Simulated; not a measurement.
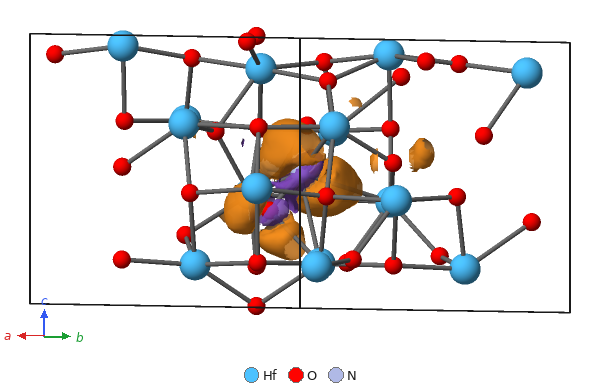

Figure 1: Interstitial N in HfO2 (48-site supercell, charge −1 at the neutral defect's positions). Change of density from the neutral defect, for each electron added, positive where density is gained: orange surfaces at +0.015 and purple ones at −0.015 1/Å³, in the supercell (defect at the centre) seen along [110] (the regions close to the nuclei are left out). Cores are masked to 1.0 Å (Hf), 0.6 Å (O) and 0.6 Å (N).

Host space group P2_12_12; k mesh 2×2×2, Gaussian smearing of 0.05 eV; spin-polarised; the charge is compensated by a uniform background, with no correction for the cell's size. The whole host distorts in the relaxation (its database cell isn't a minimum at this level), so more than the defect changes. The N atom has relaxed 0.9 Å away from where it was put; distances are from its end position. The host cell comes from a database of computed structures, not from a measurement. Periodic copies of the defect are only 8.7 Å apart, so its states may overlap. The defect started at one place with small seeded moments; other sites and spin states weren't tried.

Computed with DFT PBE, scalar-relativistic, plane waves, PAW.

In a PAW calculation such maps are meaningful between the atoms, not at the nuclei.

### Where does the charge come from or go?

The map is the change of the whole density, so it holds the host's screening as well as the carrier: about 30 % of it stands above the even share that like atoms far from the site hold, and about 30 % lies on the two atoms within 1.6 Å of the site, out of 49. The largest shares are on the N atom at the site (20 %) and one O atom 1.4 Å from the site (10 %).
- Shares are sums over atomic cells sized by the Bader volumes.
- The moment goes from 1.0 to 0.0 μB.
- The moment changes by about one μB, so the electron added is of one spin; this alone doesn't say whether it belongs to the defect or to a host band.

Cost: 4 timed runs behind this (inputs of 48 to 49 atoms) took 41 s to 47 min of wall time each, on 4 threads of Arm Neoverse N1. Launch command: `dft run input.yaml --threads 4 --pin off --max-ram 10240MiB --backend cpu --events-out ev --progress --plain --runs-dir out`. The machines were shared, so the times are rough. The program was a development build.
